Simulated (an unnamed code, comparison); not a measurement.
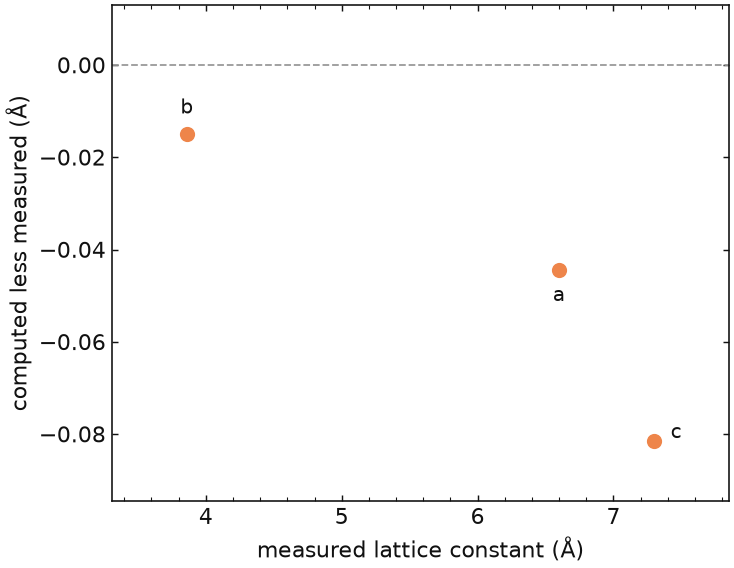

Comparison of calculated and measured values of the lattice constant for CuMnAs (orthorhombic), space group Pnma (No. 62). The deviations are plotted against the measured values.

The measurement: single-crystal X-ray diffraction; bulk crystal.

The mean deviation, computed less measured, is −0.047 Å and the mean absolute deviation 0.047 Å; every computed value is too low. The largest miss is that of c: 7.220 computed against 7.301 Å measured. The values, computed (measured): a 6.554 (6.598); b 3.846 (3.861); c 7.220 (7.301).

How it was computed, with the unnamed code: density functional and related methods for the ideal system with static nuclei, beside a published experiment.

```csv
setting,value
method,r2SCAN
wave cutoff,500 eV
k mesh,6x10x6
```

Caveats: about the measurement of c: printed uncertainty is far smaller than for a and b, possibly a misprint; same axis in the same Pnma setting; only the printed uncertainty is suspect, not the value.

Notes kept with the whole set of runs made for this paper; some concern runs or levels that aren't shown here:
- the PBE run may lie on a higher electronic state than the lowest, so its differences and fits are less sure
- the r2SCAN run may lie on a higher electronic state than the lowest, so its differences and fits are less sure
- Runs in an order other than the parallel one start from the cell relaxed with parallel moments.
- Several PBE runs start on purpose from the saved state of the run before and warn of a different spin seed; their moments stay within 0.005 μB of the ground state's.
- Several r2SCAN runs start on purpose from the saved state of the run before and warn of a different spin seed; their moments stay within 0.005 μB of the ground state's.
- the start cell is a database cell that was itself relaxed by computation, not a measured one; it is no yardstick for the cells computed here.

Wall times with 12 atoms in the input, where recorded: PBE cell relaxation, 5.6 min on 8 threads of AMD EPYC 9R14 (Zen 4); r2SCAN cell relaxation, 12 min on 8 threads of Intel Xeon Platinum 8259CL (Skylake/Cascade Lake). Launch command: `dft run input.yaml --threads 8 --pin off --max-ram 22528MiB --backend cpu --events-out ev --progress --plain --runs-dir out`. Each time covers all that its run computed. The hosts were shared with other jobs. The unnamed code was a development build.
